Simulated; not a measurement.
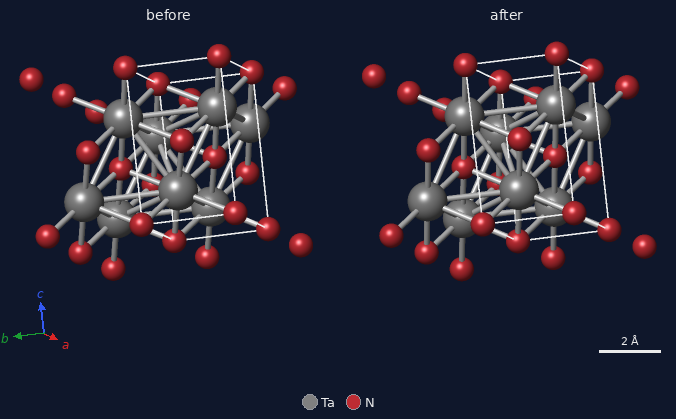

The structure of crystalline TaN (set up in P1) before (left) and after (right) a relaxation, at one scale.

The picture is a ball-and-stick view of the reduced cell, repeated 2 × 2 × 1 with one cell outlined, seen from a free direction. Lengths and directions refer to the drawn axes.

Case: cell sheared at random, sigma 0.03, atoms nudged by 0.01 Å; relaxed back.

All numbers below come from an electronic-structure code, DFT PBEsol, scalar-relativistic, plane waves, PAW.

The input:
```yaml
crystal:
  lattice:
    - [-0.0329793076, -2.0953636516, -2.114540288]
    - [-2.3422000021, 0.0643951549, -2.2119147505]
    - [2.1307543017, 2.1760413388, -4.2767789556]
  atoms:
    - { symbol: Ta, position: [0.7478555075, 0.7505305573, 0.7477234693] }
    - { symbol: Ta, position: [0.2504714516, 0.2480182578, 0.2525207286] }
    - { symbol: "N", position: [0.0084712604, -0.0080314563, 0.0015309181] }
    - { symbol: "N", position: [0.4932017805, 0.5094826412, 0.498224884] }
basis:
  ecutwfc: 420
kpoints:
  mp_grid: { grid: [12, 12, 12] }
hamiltonian:
  xc: pbesol
scf:
  occupations: { method: gaussian, width: 0.15 }
output:
  forces: true
  stress: true
  eigenvalues: true
relax:
  adjacent_minimum: "off"
  f_tol: 0.01
  max_steps: 80
  cell: { stress_tol: 0.1 }
```

Run as
```bash
dft run input.yaml --threads 2 --pin off --max-ram 5120MiB --backend cpu --events-out ev --progress --plain --runs-dir out
```

Describe what moved and what it gained.

Answer. Over 5 accepted moves (7 points after the start) the energy falls by 0.251 eV per cell of the calculation. Largest force component: 0.35 eV/Å at the start, 0.00027 eV/Å at the end. Pressure: 4.88 GPa at the start and 0.00 GPa at the end. The SCF was repeated twice at an unchanged geometry on a basis and grid sized afresh for the cell, which shifted the energy by 4.2 meV per cell of the calculation at most. The largest moves relative to the cell, 0.027 Å, are those of N3 and N4. N4 goes roughly along [1 3 1]. By element the largest moves are N 0.027 Å, Ta 0.015 Å. Cell: a 2.977 → 3.101 Å (+4.2 %), b 3.163 → 3.101 Å (−2.0 %), c 5.250 → 5.339 Å (+1.7 %), α 90.7° → 90.0°, β 106.4° → 106.9°, γ 116.8° → 120.0°. Volume +0.3 %. Some distances before and after: Ta1–Ta1 2.977 → 3.101 Å, Ta1–N3 2.310 → 2.188 Å, Ta1–Ta1 (another image) 3.222 → 3.101 Å, Ta1–N4 2.302 → 2.188 Å. Among the angles between lasting bonds that change: Ta1–N4–Ta2 85.6° → 89.7°, Ta2–N4–Ta2 94.4° → 90.3°, Ta1–N4–Ta1 92.9° → 90.3°. Within 0.06 Å the space group is P-1 at the start and Fm-3m at the end; at a tighter tolerance it can be lower. The run took 7.5 min on 2 threads of Arm Neoverse V1, with other jobs on the host, peak memory 1.1 GiB.
